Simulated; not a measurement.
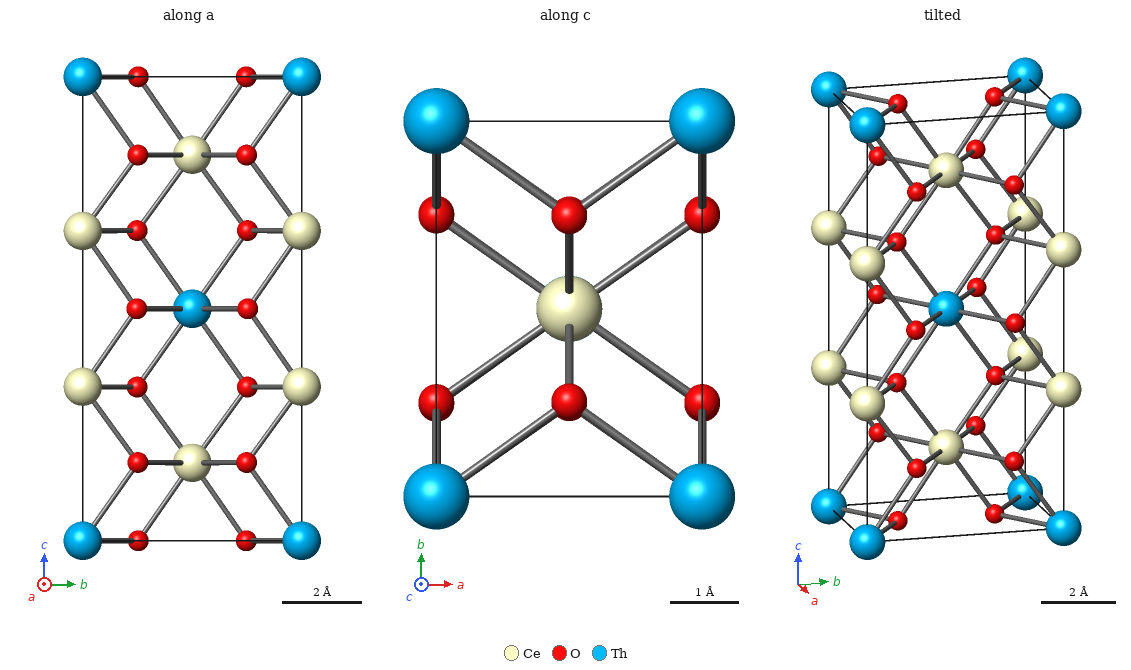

An orthographic ball-and-stick view of the structure, along the a axis, along the c axis and slightly off an axis. The frame is the conventional unit cell; atoms at its boundary are shown with their periodic copies.

Counted as bonded: Ce–O up to 3.00 Å, O–Th up to 3.07 Å (cut-off distances).

> Determine the stoichiometry.

Ce$_{2}$ThO$_{6}$. The cell holds 4 Ce, 2 Th, 12 O, counting shared atoms by their share.

> Which Bravais lattice does it have?

Body-centred orthorhombic.

> Which space group does it belong to?

Immm (No. 71), with Ce on 4i, O on 4h, O on 8l and Th on 2a.

> What are the neighbours of Ce?

Eight O in a cubic arrangement at about 2.4 Å.

> Is the bonded network molecular, chain-like, layered or three-dimensional?

The bonds build a three-dimensional framework.

It goes back to a structure listed in the Materials Project. It was relaxed with DFT PBEsol, scalar-relativistic, plane waves, PAW under a constraint or pressure on the cell, so some stress remains.

At this level of theory the cell isn't at rest (stretched, at -11 GPa), so its distances can differ from those at equilibrium, the more so the softer the solid.

Run time: the PBEsol fixed-volume relaxation behind this (9 atoms in its input) took 22 s on 8 threads of Arm Neoverse N1. The command was `dft run input.yaml --threads 8 --pin off --max-ram 12288MiB --backend cpu --events-out ev --progress --plain --runs-dir out`. The host was shared, so the time is rough. The program was a development build.
